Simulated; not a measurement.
## Ni8H2O: geometry relaxation (part 4 of 4)

Continued. System: Ni8H2O (slab, 11 atoms in the cell). Method: DFT PBE+D3(BJ), scalar-relativistic, plane waves, PAW, spin-polarised; cutoff 420 eV, 7×13×1 k-mesh, Gaussian smearing of 0.1 eV, collinear spins. The structure derives from an entry of the Crystallography Open Database. The input holds or restrains some coordinates.

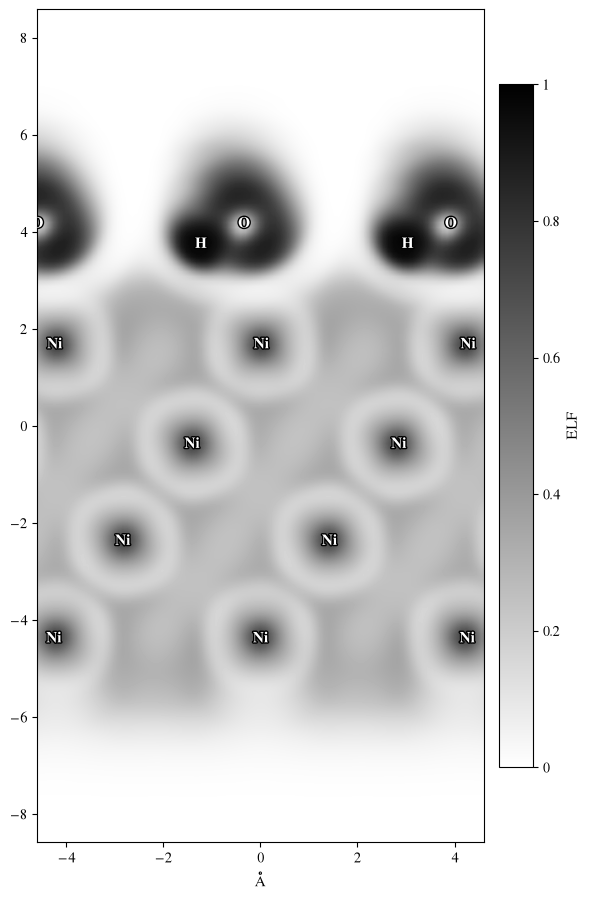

**Figure 1.** Electron localisation function on the (11̄0) plane of the calculation cell, a cut from vacuum to vacuum. Atoms in the plane: Ni, O and H. The strong features right at Ni lie inside the PAW spheres (semicore, d or f shells) and say nothing about bonding.

This output came from the following input.

### Input file
```yaml
crystal:
  lattice:
    - [4.9188979732, 0.0, 0.0]
    - [-1.2297244933, 2.1299453017, 0.0]
    - [0.0, 0.0, 25.4043950656]
  atoms:
    - { symbol: Ni, position: [0.3333333333, 0.3333333333, 0.3345877742], spin: 0.77 }
    - { symbol: Ni, position: [0.8333333333, 0.3333333333, 0.3345877742], spin: 0.77 }
    - { symbol: Ni, position: [0.6666666667, 0.6666666667, 0.4136343992], spin: 0.77 }
    - { symbol: Ni, position: [0.1666666667, 0.6666666667, 0.4136343992], spin: 0.77 }
    - { symbol: Ni, position: [0.0, 0.0, 0.4926810241], spin: 0.77 }
    - { symbol: Ni, position: [0.5, 0.0, 0.4926810241], spin: 0.77 }
    - { symbol: Ni, position: [0.3333333333, 0.3333333333, 0.571727649], spin: 0.77 }
    - { symbol: Ni, position: [0.8333333333, 0.3333333333, 0.571727649], spin: 0.77 }
    - { symbol: O, position: [0.1666666666, 0.6666666666, 0.6354961425] }
    - { symbol: H, position: [-0.0306728664, 0.5794958722, 0.6504541841] }
    - { symbol: H, position: [0.2057842009, 0.3531154039, 0.6504541841] }
basis:
  ecutwfc: 420
kpoints:
  mp_grid: { grid: [7, 13, 1] }
hamiltonian:
  xc: pbe
  dispersion: d3bj
scf:
  occupations: { method: gaussian, width: 0.1 }
output:
  forces: true
  eigenvalues: true
  populations: true
  write_density: true
  write_potential: true
  elf: true
  volumetric_format: npy
magnetization:
  spin_polarized: true
relax:
  adjacent_minimum: "off"
  f_tol: 0.03
  max_steps: 70
  constraints: [{ sites: [0, 1, 2, 3] }]
efield:
  axis: 3
  dipole_correction: true
```

Launch command:
```bash
dft run input.yaml --threads 8 --pin off --max-ram 22528MiB --backend cpu --events-out ev --progress --plain --runs-dir out
```

### Key numbers

```tsv
quantity	value
outcome	converged under the restraints of the input
electrons treated	152
free energy	−47317.7100 eV
work function, top face	4.43 eV
work function, bottom face	5.11 eV
Fermi energy	3.330 eV
gap on the k-point mesh	none (metallic)
net moment of the cell	5.21 μB
integrated absolute moment	6.04 μB
final volume	266.16 Å³
work function (upper face)	4.43 eV
largest force (length of the vector) at the end, held atoms and coordinates included	0.039 eV/Å
hardware	8 threads of Arm Neoverse N1, 98 GiB of memory available, shared host
wall time	26 min (CPU time 3.3 h)
peak memory	2.5 GiB
```

### Remarks

The electronic state found may not be the lowest one. Notes on the run: the exchange-correlation potential is rough where the density is thin.
